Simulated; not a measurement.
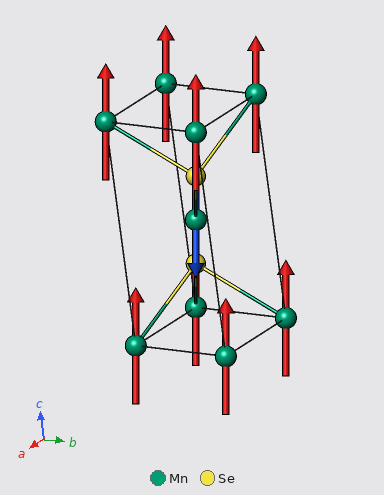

Crystal structure, ball-and-stick style, seen slightly off an axis. The parallelepiped is the cell (the run's own, in a reduced setting). Arrows are the site magnetic moments above 0.25 μB (those induced on non-metal atoms are left out); longer means larger, and red and blue are up and down (without spin-orbit coupling the axis itself is arbitrary).

This is the state reached for MnSe. Setup: DFT LDA, scalar-relativistic, plane waves, PAW; wavefunction cutoff 420 eV, k-points about 0.20 Å⁻¹ apart, Gaussian smearing of 0.05 eV, collinear spins.

Q: What do the arrows say about the order?

A: Antiferromagnetic (within this cell). Site moments: 1 Mn +4.1 μB and 1 Mn −4.1 μB. The net spin moment of the whole cell is 0.0 μB.

The starting point was a structure as deposited in the Crystallography Open Database. Earlier steps of the study, as a rule a relaxation of our own, may have changed the cell and positions, so they can lie some per cent off the listed ones. It was run through an electronic-structure code as a DFT input.

At this level of theory the run's own cell isn't at rest (stretched, at -7 GPa), so its distances can differ from those at equilibrium, the more so the softer the solid, and its magnetic state may change on relaxation.

A run of the LDA single point behind this (4 atoms in its input) took 5.5 s of wall time on 4 threads of Arm Neoverse V2, with a peak memory of 0.59 GiB. Command: `dft run input.yaml --threads 4 --pin off --max-ram 7168MiB --backend cpu --events-out ev --progress --plain --runs-dir out`. The host was shared, so the time is rough. The program was a development build.
